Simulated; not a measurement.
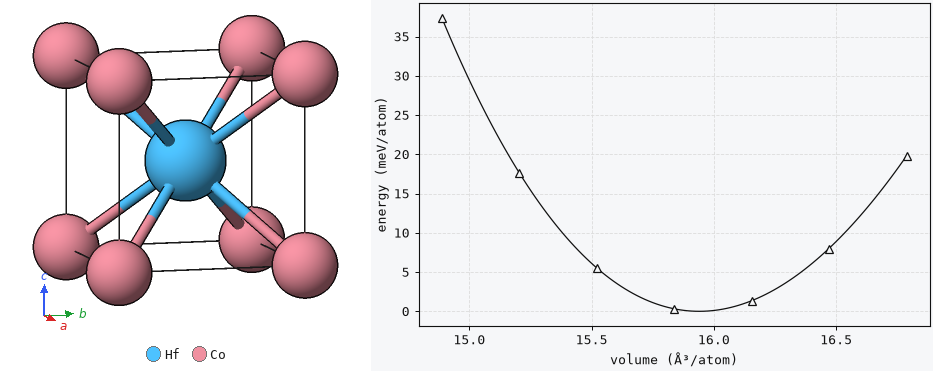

The plot gives the computed energy against volume for HfCo, space group Pm-3m (No. 221). The conventional cell is drawn beside the plot.

Starting cell:
```yaml
crystal:
  lattice:
    - [3.16400, 0.00000, 0.00000]
    - [0.00000, 3.16400, 0.00000]
    - [0.00000, 0.00000, 3.16400]
  atoms:
    - { symbol: Hf, position: [0.50000, 0.50000, 0.50000] }
    - { symbol: Co, position: [0.00000, 0.00000, 0.00000] }
```

How it was computed, with an electronic-structure code: all-electron LAPW DFT, collinear spins; energies at scaled volumes of the given cell, shape and fractions fixed, counted from the fit's minimum, third-order Birch-Murnaghan fit. Level: PBE, collinear spin.

- k mesh: 8×8×8
- occupations: Fermi–Dirac
- smearing width: 0.05 eV
- potentials: all electron LAPW, scalar relativistic
- program settings: basis error eV/atom 0.0005

### What equilibrium volume and bulk modulus follow from the curve?

A third-order Birch–Murnaghan fit gives V0 = 15.94 Å³/atom, B0 = 154 GPa and B′ = 4.1.

Run time: the PBE equation of state behind this (2 atoms in its input) took 6.6 min on 2 threads of Intel Xeon at 2.5 GHz (Skylake/Cascade Lake). The host was shared with other jobs. The program was a development build.
